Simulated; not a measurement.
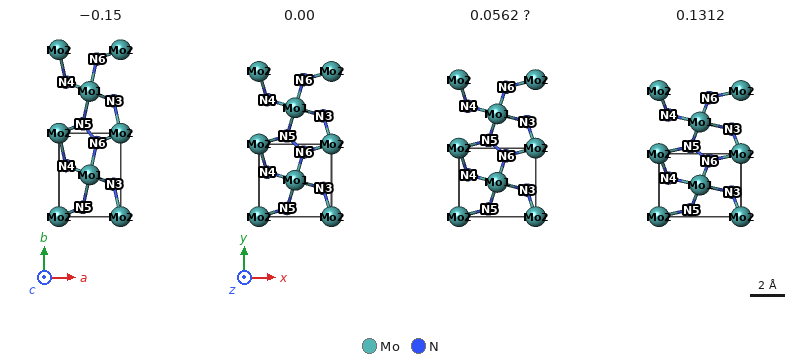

A crystal of MoN2 (P4/mbm): the cell is strained along x and oppositely along y, with the atoms kept at their fractional coordinates. x, y and z are the Cartesian axes of the input. The picture is a ball-and-stick view of the cell of the calculation, repeated 1 × 2 × 2 with one cell outlined, seen along the c axis.

Method: DFT PBE, scalar-relativistic, plane waves, PAW. Settings: plane-wave cutoff 420 eV; k-point mesh 12 × 12 × 18; occupations gaussian; smearing width 0.15 eV; no spin polarisation. Energies (free energies at the smearing named) are counted from the relaxed crystal.

```tsv
strain	ΔE (meV/atom)
−0.1500	612
−0.0750	161
0.0000	0
0.0187	10
0.0375	40
0.0562	?
0.0937	251
0.1125	358
0.1312	478
```

One row is withheld. What is its energy?

Answer. A straight line between the two neighbours gives 110 meV/atom. A cubic through the four nearest rows (0.0187, 0.0375, 0.0937, 0.1125) gives, with Lagrange weights, (−0.2985)(10) + (0.9991)(40) + (0.4982)(251) + (−0.1988)(358) = 91 meV/atom. The calculation gives 91 meV/atom, so the cubic is right to the digits shown and the straight line 19 meV/atom too high, as the curve bends upwards here.

The whole profile:

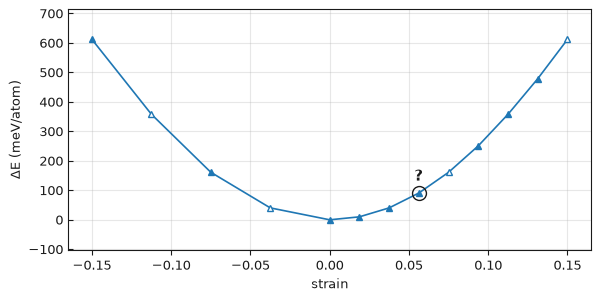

Run times: 9 of the runs behind this (PBE single point; inputs of 6 atoms) needed 15 to 18 s of wall time each (median 16 s), on one thread of Intel Xeon 6975P-C (Granite Rapids). Launch command: `dft run input.yaml --threads 1 --pin off --max-ram 2560MiB --backend cpu --events-out ev --progress --plain --runs-dir out`. The hosts were shared, and the program was a development build.
